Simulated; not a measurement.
WB$_{2}$: phonon calculation

- system: WB$_{2}$ (3 atoms in the cell)
- method: DFT LDA, scalar-relativistic, plane waves, PAW, no spin polarisation

The structure derives from an entry of the Crystallography Open Database. It belongs to a series of runs on one base structure; here: phonons at rest.

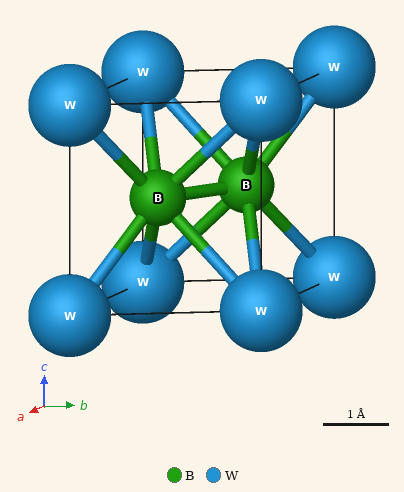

**Figure 1.** The input geometry (ball-and-stick view of the cell of the calculation, seen slightly off an axis). An atom can appear more than once, as a periodic image. Near neighbours in the periodic cell (some may lie outside the picture): B has 3 B at 1.72 Å and 6 W at 2.39 Å; W has 12 B at 2.39 Å.

Results in brief:

```csv
quantity,value
outcome,converged
space group (tolerance 0.01 Å),P6/mmm (191)
electrons treated,20
free energy,−10429.8522 eV
Fermi energy,20.955 eV
gap on the k-point mesh,none (metallic)
hardware,"1 thread of Intel Xeon (Granite Rapids), 16 GiB of memory available, shared host"
wall time,43 s
peak memory,1 GiB
```

Results are sensitive to the k-point mesh. Spin–orbit coupling is left out, which matters for W.

The input:
```yaml
crystal:
  lattice:
    - [2.9870380021, 0.0, 0.0]
    - [-1.4935190011, 2.5868507919, 0.0]
    - [0.0, 0.0, 3.3099090558]
  atoms:
    - { symbol: B, position: [0.3333333333, 0.6666666667, 0.5] }
    - { symbol: B, position: [0.6666666667, 0.3333333333, 0.5] }
    - { symbol: W, position: [0.0, 0.0, 0.0] }
basis:
  ecutwfc: 420
kpoints:
  mp_grid: { grid: [18, 18, 12] }
hamiltonian:
  xc: lda
scf:
  occupations: { method: fermi_dirac, width: 0.15 }
output:
  eigenvalues: true
phonons:
  method: dfpt
  eigenvectors: true
```

Launched with:
```bash
dft run input.yaml --threads 1 --pin off --max-ram 3072MiB --backend cpu --events-out ev --progress --plain --runs-dir out
```

Log:
```
zone centre: on kpoints.mp_grid the ground state, and the responses unless they are solved on pairs of k-points, stand on 637 of the mesh's 3888 k-points, reduced under 4 symmetry operations, with k and −k counted as one. Each operation leaves every solved displacement unchanged or reverses it
Engine: dft, x86_64-unknown-linux-gnu
Pseudopotentials: kind: paw
Pseudopotential: B, paw, valence charge 3, recommended cutoff 420 eV (normal), B.paw
Pseudopotential: W, paw, valence charge 14, recommended cutoff 420 eV (normal), W.paw
Functional definition: SPW92
  exchange = slater_x
  correlation = pw_c
Crystal: 3 atoms, lattice volume = 25.576 Å³
Basis set: ecut = 420 eV, 503 PW (Γ), exchange–correlation on 40×40×48 points (8 copies of the dense FFT grid, shifted against one another)
Bands: 14, of which v1, the nominal top of the filled ones, is band 10 counted from 1 (9 counted from 0)
Symmetry: 24 space group operations
k-points: 637 of 3888 (irreducible under 4 space group operations, time reversal used)
Non-local potential: B, projectors of the file, l = 0: 2, l = 1: 2, l = 2: 1
Non-local potential: W, projectors of the file, l = 0: 3, l = 1: 2, l = 2: 2, l = 3: 1
PAW form: soft (Blöchl's): semilocal exchange-correlation on the pseudo side does not see the compensation charge
PAW frozen core: B, regenerated for the run's functional, and the local potential with it (the file was generated under x = pbe(κ = 0.804, μ = 0.2195149727645171), c = pbe(β = 0.06672455060314922))
PAW frozen core: W, regenerated for the run's functional, and the local potential with it (the file was generated under x = pbe(κ = 0.804, μ = 0.2195149727645171), c = pbe(β = 0.06672455060314922))
PAW one-centre angular grid: B, 110 points (default); XC on 64 Gauss nodes
PAW one-centre angular grid: W, 590 points (default); XC on 64 Gauss nodes
Initial density: superposition of atomic densities (neutral atoms: chi_scale 0, normalization atom), corrected by the library's trained network
Initial wavefunctions: pseudopotential atomic-orbital guess
Functional: x = slater, c = lda
SCF iter   1: F=—  HF=-10429.860348 eV  |F-HF|=—  |Δ(HF+E_count)|=         —  Δρ=8.75e-3  dr2=3.29e-2  ethr=1.77e-3  ⟨swp⟩=5.1  Hψ=46326  notcnv=0
preconditioner: auto → none  [metal: Δε(μ)=0.011 eV  Ē_g=9.723 eV  σ=0.150 eV  W_gap=0.02  n_scr=8 (ndim 8)  ℏωp=25.4 eV  f_vac=0.000  D(μ)=1.29/eV (n_scr^D=8)  sad-step TF]
SCF iter   2: F=—  HF=-10429.856923 eV  |F-HF|=—  |Δ(HF+E_count)|=   3.42e-3  Δρ=6.30e-3  dr2=1.90e-2  ethr=1.65e-4  ⟨swp⟩=1.0  Hψ=14014  notcnv=0
SCF iter   3: F=—  HF=-10429.852188 eV  |F-HF|=—  |Δ(HF+E_count)|=   4.74e-3  Δρ=6.48e-4  dr2=7.09e-5  ethr=9.48e-5  ⟨swp⟩=2.3  Hψ=11712  notcnv=0
SCF iter   4: F=—  HF=-10429.852162 eV  |F-HF|=—  |Δ(HF+E_count)|=   2.60e-5  Δρ=2.19e-4  dr2=7.92e-6  ethr=3.55e-7  ⟨swp⟩=2.0  Hψ=14916  notcnv=0
SCF iter   5: F=—  HF=-10429.852159 eV  |F-HF|=—  |Δ(HF+E_count)|=   2.46e-6  Δρ=3.86e-5  dr2=9.60e-8  ethr=3.96e-8  ⟨swp⟩=2.6  Hψ=14816  notcnv=0
SCF iter   6: F=—  HF=-10429.852158 eV  |F-HF|=—  |Δ(HF+E_count)|=   1.27e-6  Δρ=4.81e-6  dr2=2.23e-9  ethr=4.80e-10  ⟨swp⟩=2.5  Hψ=15981  notcnv=0
SCF iter   7: F=—  HF=-10429.852158 eV  |F-HF|=—  |Δ(HF+E_count)|=  8.91e-10  Δρ=4.53e-7  dr2=4.18e-11  ethr=1.12e-11  ⟨swp⟩=2.7  Hψ=14620  notcnv=0
SCF iter   8: F=-10429.852158 eV  HF=-10429.852158 eV  |F-HF|=1.82e-12  |Δ(HF+E_count)|=  5.46e-12  Δρ=4.50e-8  dr2=4.73e-13  ethr=1.00e-12  ⟨swp⟩=5.9  Hψ=37109  notcnv=0
SCF 1 converged in 8 iterations: F = -10429.852158 eV  dr2 = 4.73e-13
  greatest PAW one-centre occupation: 1.000 electrons in one spin orbital (limit 2), on the W atom at site 2 (counted from 0), in its partial waves of l = 0
```

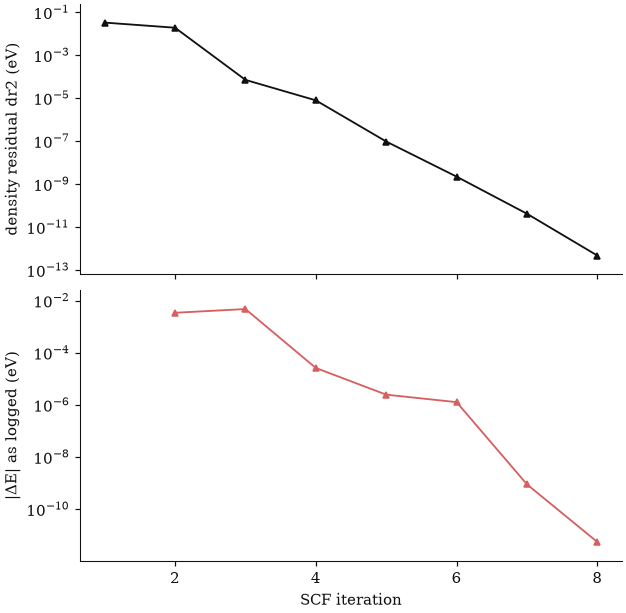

**Figure 2.** Convergence of the self-consistent field: density residual dr2 and size of the energy change against the SCF iteration. The residual falls at every step.

```
DFPT response loops at Γ: preconditioner auto → Kerker (q_TF=auto, 2.619 Å⁻¹) (partly filled bands, converged f_vac=0.000); β = 1.00, the filter's whole step (`scf.mixing.beta` (0.50) is not read by the response loops under this deck's `scf.mixing.preconditioner`; to damp them name `kerker` or `kerker_dos`, under which they read `scf.mixing.beta`, and type it under 1.00, their step now; both keys bind the ground state too); Broyden in place of MSR1
SCF converged after 8 iterations
Free energy (F): -10429.852158 eV
Harris-Foulkes:  -10429.852158 eV  (|F-HF|=1.82e-12)
Internal energy: -10429.758021 eV  (E = F + TS)
E sigma→0 (E₀):  -10429.805090 eV
Entropy (-TS):   -0.094137 eV (-31.379 meV/atom)
Fermi energy:    20.954951 eV
--- Per-component energies (eV) ---
  E_band       = -46.382325
  E_kinetic    = 560.583986
  E_local      = -681.287790  (includes V_loc(G=0)·N_el)
  E_nonlocal   = 29.816997
  E_hartree    = 251.164657
  E_xc         = -333.010009
  E_vxc        = -320.235749  (∫ρ·V_xc dr)
  E_paw        = -8455.626383  (= ΣΔE_a)
  E_vpaw       = -137.589011  (= ΣTr[D̂ρ^β])
  E_aug_tail   = -0.000059  (compensation charges beyond the density's cutoff)
  E_ewald      = -1801.774242
  E_core_change = 0.374822  (= ΣΔE_core)
  E_smearing   = -0.094137  (= −TS)
  E_closure    = 0.000000  (closes the sum)
  Σ components = -10429.852158   (vs F -10429.852158, Δ=0.00e0)
--- Band table (eV; the first three rows and the last of 637) ---
  k-point 0: bands = ["-54.0028", "-18.3903", "-18.0092", "-18.0092", "4.9910", "15.1164", "15.9023", "15.9023", "16.5550", "21.4367", "21.4367", "23.3739", "23.3739", "25.2226"]
  k-point 1: bands = ["-54.0025", "-18.4039", "-18.0082", "-18.0082", "5.1087", "14.6037", "15.9833", "15.9833", "16.9852", "21.0565", "21.0565", "23.1321", "23.1321", "25.7886"]
  k-point 2: bands = ["-54.0015", "-18.4408", "-18.0054", "-18.0054", "5.4523", "13.6415", "16.2252", "16.2252", "17.7317", "20.3084", "20.3084", "22.4837", "22.4837", "25.9723"]
  k-point 636: bands = ["-53.9563", "-18.5004", "-18.4655", "-18.2547", "8.8728", "11.4728", "13.7998", "14.5514", "15.4453", "21.8332", "23.7217", "24.4309", "25.5511", "26.2276"]
--- Phonons (Γ-DFPT): 4 representative perturbations + reference, on 637 of 3888 k-points (Σ response iterations 12) ---
  k mesh reduced under 4 symmetry operations, with k and −k counted as one. Each operation leaves every solved displacement unchanged or reverses it
  ASR residual: 1.558e-3 → 0.000e0 eV/Å²; symmetrization residual: 6.792e-7 eV/Å²
  ASR residual per site (eV/Å²): 6.89e-5 6.89e-5 1.56e-3
  Γ frequencies (cm⁻¹): 0.00 0.00 0.00 234.29 234.29 441.44 522.27 874.62 874.62
  non-analytic LO–TO correction: not included (Born effective charges unavailable; polar crystals: no LO–TO splitting at Γ)
```

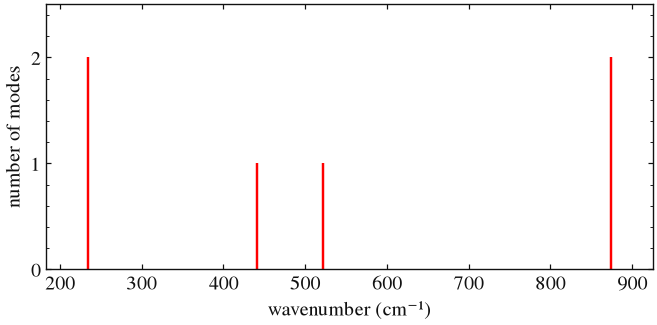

**Figure 3.** Optical phonons at the zone centre (no LO–TO term); neighbouring modes closer than 3 cm⁻¹ are counted in one stick. 6 modes from 234 to 875 cm⁻¹, none imaginary.
